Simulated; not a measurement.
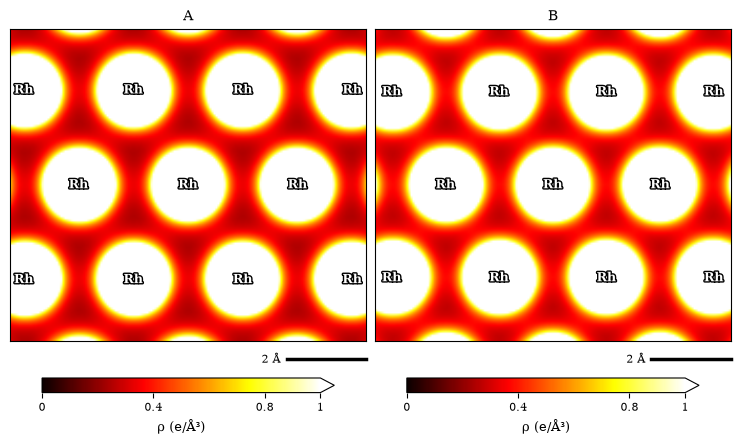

Rh. The valence pseudo-density of two cells that differ in size, on the (111) plane of each (indices in the axes of the calculation cell), at one length scale and on one colour scale; one has 13.8 and the other 14.6 Å³ an atom.

These are results of DFT, LDA, PAW with the program's default frozen-core files, scalar-relativistic, not measurements.

The larger cell:

```
CELL_PARAMETERS angstrom
0.00000 1.93884 1.93884
1.93884 0.00000 1.93884
1.93884 1.93884 0.00000
ATOMIC_POSITIONS crystal
Rh 0.00000 0.00000 0.00000
```

The smaller cell: a = 2.689 Å, b = 2.689 Å, c = 2.689 Å, α = 60.00°, β = 60.00°, γ = 60.00°.

Question: Which panel shows the smaller cell, and what does the compression change?

Answer: Panel B is the smaller cell, by 6 % in volume. From the larger cell to the smaller, the shortest Rh–Rh contact goes from 2.74 to 2.69 Å, and the density at its midpoint from 0.34 to 0.38 e/Å³; the pressure goes from −24 to −11 GPa.

Of two timed runs behind this, the shorter needed 2.4 s of wall time and the longer 5.8 s, on one thread of Intel Xeon Platinum 8488C (Sapphire Rapids). The hosts were shared, and the program was a development build.
